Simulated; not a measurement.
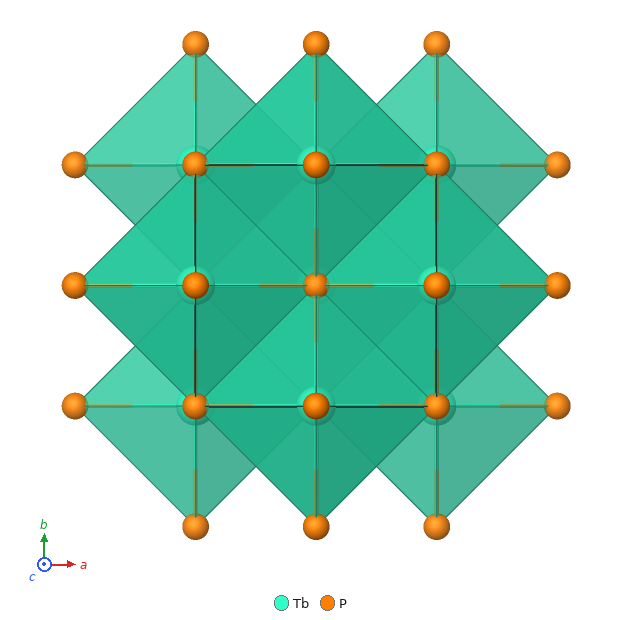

This polyhedral model is shown along the c axis. One conventional unit cell is outlined, and atoms on its boundary appear in each equivalent place. A few atoms beyond the faces are included.

Unit-cell dimensions: a = 5.808 Å, b = 5.808 Å, c = 5.808 Å, α = 90.00°, β = 90.00°, γ = 90.00°.

Sticks mark P–Tb up to 3.66 Å (cut-off distances).

The composition is TbP.

**Which of the Bravais lattices applies?**

Face-centred cubic.

**What does the coordination shell of Tb look like?**

Six P in an octahedral arrangement at about 2.9 Å.

**What kind of network do the bonds form?**

The bonds build a three-dimensional framework.

**Which coordination polyhedra are shown, and how do they join?**

The polyhedra are TbP6 octahedra; they share corners and edges.

The structure was taken from a structure listed in the Materials Project. The cell was then strained or its atoms displaced on purpose. It was the input of a calculation with the program.

At this level of theory the cell isn't at rest (stretched, at -8 GPa), so its distances can differ from those at equilibrium, the more so the softer the solid.

Time and hardware: the run behind this (2 atoms in its input) took 24 s of wall time on one thread of Arm Neoverse V1, with a peak memory of 0.41 GiB. Command: `dft run input.yaml --threads 1 --pin off --max-ram 3072MiB --backend cpu --events-out ev --progress --plain --runs-dir out`. The host was shared, so the time is rough. The program was a development build.
